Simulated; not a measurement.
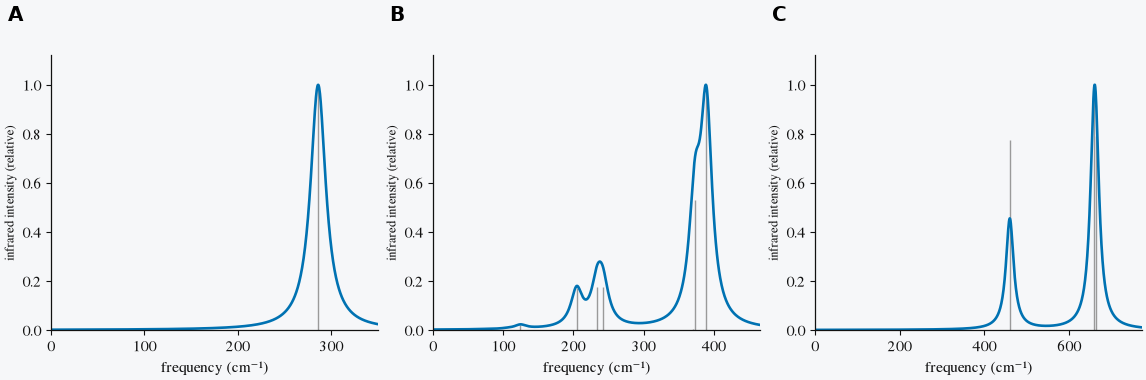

Each panel shows the infrared spectrum of the zone-centre phonons for one of these solids: Li₂Se, Fm-3m (No. 225), 17.5 Å³/atom; SiO₂, I4_1/amd (No. 141), 8.6 Å³/atom; ZnSiAs₂, I-42d (No. 122), 21.3 Å³/atom.

Computed with an electronic-structure code: perturbation theory at the zone centre of a relaxed insulator, optical modes (intensities summed over a level), dielectric tensors and Born charges, a negative frequency is imaginary, spin-unpolarised plane waves. Level: PBEsol.

Q: Which panel belongs to which solid?

A: A is Li₂Se (strongest line at 286.0, highest clear line at 286.0 cm⁻¹); B is ZnSiAs₂ (strongest line at 389.5, highest clear line at 389.5 cm⁻¹); C is SiO₂ (strongest line at 658.5, highest clear line at 663.1 cm⁻¹).

For Li₂Se, limits of the calculation: response not fully shown to be converged on the k mesh.

For ZnSiAs₂, limits of the calculation: response not fully shown to be converged on the k mesh.

Timing: 3 timed runs behind this (PBEsol phonon) took 17 s to 15 min of wall time each, on 2 threads of AMD EPYC 7R13 (Zen 3). The hosts were shared, so the times are rough. The program was a development build.
